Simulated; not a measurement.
A series of calculations on Na$_{3}$Hg

**1. A change**

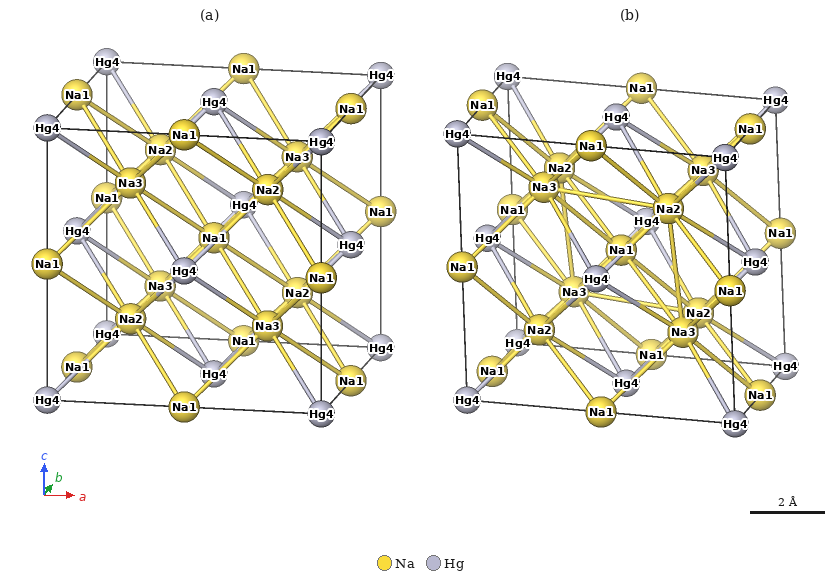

Left: a symmetric starting cell of Na3Hg. Right: the same structure after one change, at the same scale. The picture is a ball-and-stick view of the conventional cell (4 times the calculation's cell), seen slightly off an axis. Lengths and directions refer to the drawn axes.

Level of theory: DFT PBEsol, scalar-relativistic, plane waves, PAW. Settings: plane-wave cutoff 420 eV; k-point mesh 9 × 9 × 9; occupations gaussian; smearing width 0.1 eV; no spin polarisation.

### What distinguishes the right structure from the left one?

The cell is strained by −7.6 % along [1 1 1] and +1.4 % across it (volume −5.0 %) and the Na atoms are displaced by 0.20 Å relative to the cell: Na3 0.20 Å along [1 1 1]. No relaxation follows. The starting cell wasn't computed here and needn't be at equilibrium, so the pressure needn't be due to the change alone.

### How do the computed properties respond?

The pressure is 1.4 GPa (not all of it need come from the change, since the unchanged cell can be under pressure at this level too). The principal stresses (compression positive) are 3.5 GPa along [1 1 1] and 0.3 GPa across it. The largest forces, 0.48 eV/Å, act on Na2 and Na3; on Na2 it points along [1 1 1]. The forces point straight back along the displacements (cosine −1.00). Among the bonded contacts that change: Hg–Na 3.305 → 2.858 Å, Na–Na 3.810 → 3.553 Å, Hg–Na 3.291 → 3.371 Å, Na–Na 3.295 → 3.241 to 3.253 Å. The space group stays R-3m (No. 166).

**2. A change**

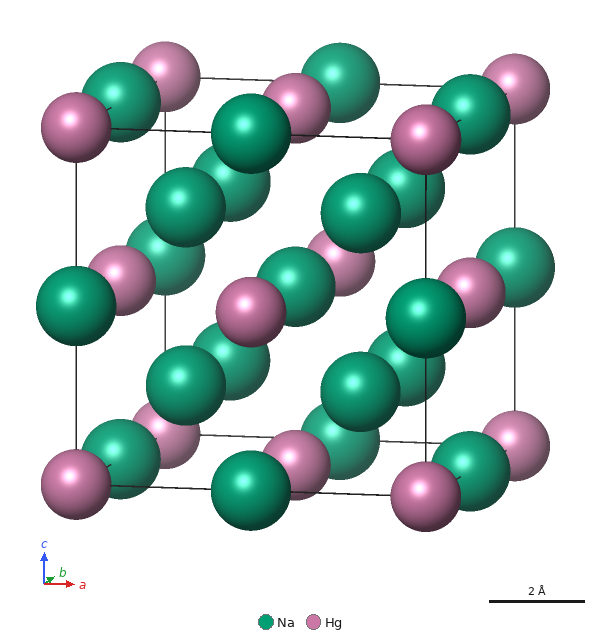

The starting point is a symmetric starting cell of Na₃Hg. A spheres-only model of the conventional cell (4 times the calculation's cell), seen slightly off an axis. Lengths and directions refer to the drawn axes.

Theory: DFT PBE, scalar-relativistic, plane waves, PAW. Settings: plane-wave cutoff 420 eV; k-point mesh 9 × 9 × 9; occupations gaussian; smearing width 0.1 eV; no spin polarisation.

Change: All lengths are scaled by +2.1 % (volume +6.3 %), the atoms keeping their fractional coordinates. No relaxation follows. The starting cell wasn't computed here and needn't be at equilibrium, so the pressure needn't be due to the change alone.

**Predict the response.**

The pressure is −0.1 GPa (not all of it need come from the change, since the unchanged cell can be under pressure at this level too). The forces stay under 0.01 eV/Å. Near-neighbour distances before and after: Na–Na 3.295 → 3.362 Å, Hg–Na 3.305 → 3.373 Å, Hg–Na 3.291 → 3.359 Å. The space group stays R-3m (No. 166).

The changed structure in the same view:

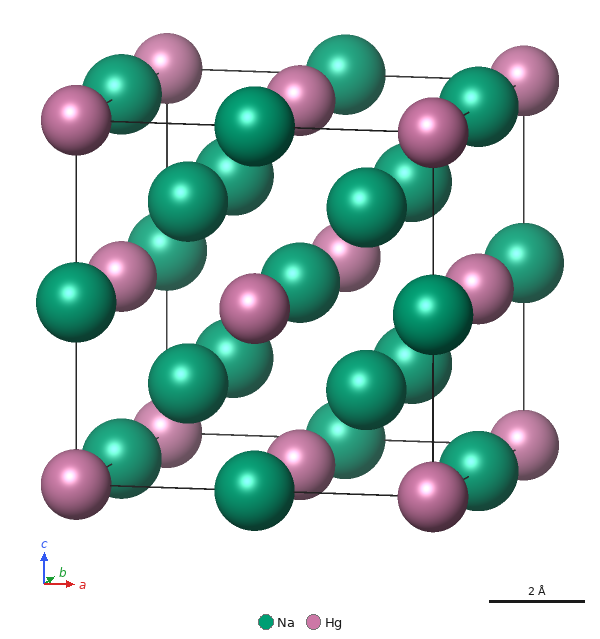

**3. Distortion**

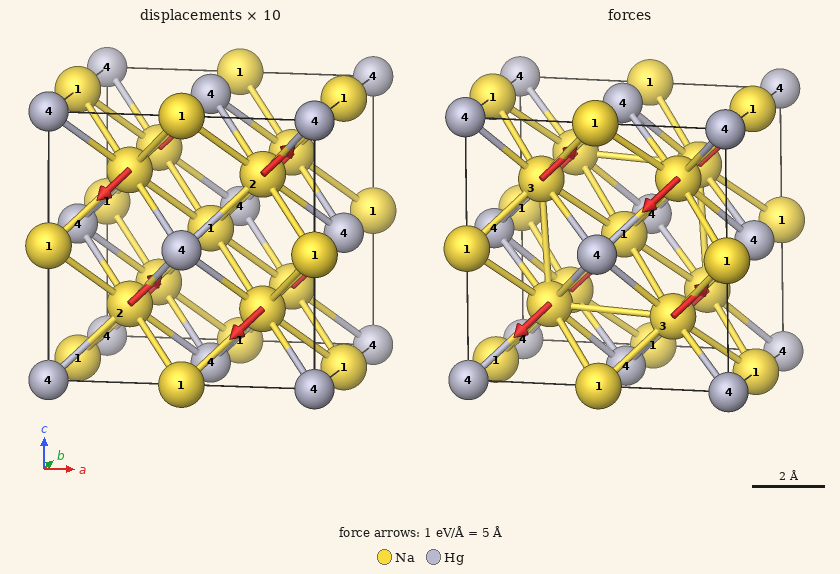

Left: a symmetric starting cell of Na3Hg, with red arrows for the displacements applied to it (without the part that the change of the cell carries along). Right: the displaced structure with the computed forces. Besides, the cell is strained by −4.0 % along [1 1 1] and −1.0 % across it (volume −5.9 %). Style: ball-and-stick. Shown: the conventional cell (4 times the calculation's cell), slightly off an axis. Lengths and directions refer to the drawn axes.

All numbers below come from DFT PBEsol, scalar-relativistic, plane waves, PAW. (plane-wave cutoff 420 eV; k-point mesh 9 × 9 × 9; occupations gaussian; smearing width 0.1 eV; no spin polarisation)

Question: Describe the distortion and the response.

Answer: The Na atoms are displaced by 0.14 Å relative to the cell: Na3 0.14 Å along [−1 −1 −1]. No relaxation follows. The starting cell wasn't computed here and needn't be at equilibrium, so the pressure needn't be due to the change alone. The pressure is 1.0 GPa (not all of it need come from the change, since the unchanged cell can be under pressure at this level too). The principal stresses (compression positive) are 1.9 GPa along [1 1 1] and 0.6 GPa across it. The largest forces, 0.3 eV/Å, act on Na2 and Na3; on Na2 it points along [−1 −1 −1]. The forces point straight back along the displacements (cosine −1.00). Among the bonded contacts that change: Na–Na 3.295 → 3.028 to 3.297 Å, Na–Na 3.799 → 3.577 Å, Hg–Na 3.291 → 3.206 Å. The space group stays R-3m (No. 166).

Wall times with 4 atoms in the input: PBEsol single point (2 runs), 21 to 23 s each; PBE single point, 24 s. They ran on one thread (processor not recorded). Launch command: `dft run input.yaml --threads 1 --pin off --max-ram 1331MiB --backend cpu --events-out ev --progress --plain --runs-dir out`. Each time covers all that its run computed. The program was a development build.
